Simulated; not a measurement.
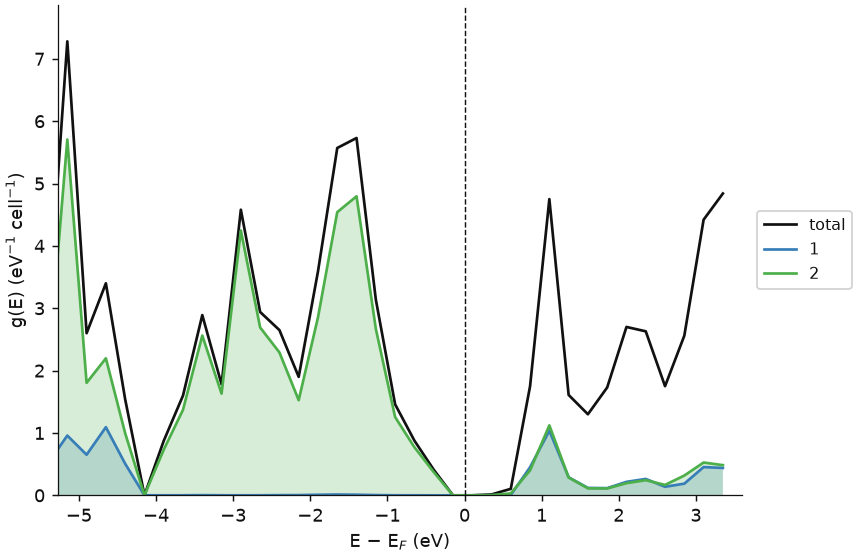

Density of states. Energies are counted from the Fermi level. The partial curves are projected on Löwdin-orthogonalised atomic shells; they sum to less than the total at higher energies, where shells without a projector contribute.

System: Ca3BN3, space group P4/mmm (No. 123), 7 atoms in the cell, a database entry, rescaled.

Computed with an electronic-structure code: DFT with PBE, PAW plane waves, no spin polarisation, 7×7×3 k mesh, 420 eV cutoff, Gaussian smearing of 0.12 eV.

The numbered curves are projections. Which is which? The candidates: B, N.

Answer. 1 is B; 2 is N.

Is there a gap at the Fermi level, and how wide?

Answer. There is a gap; over the k points computed it is 0.50 eV.

Run time: the run behind this (7 atoms in its input) took 49 s (wall time) on one thread (processor not recorded). The program was a development build.
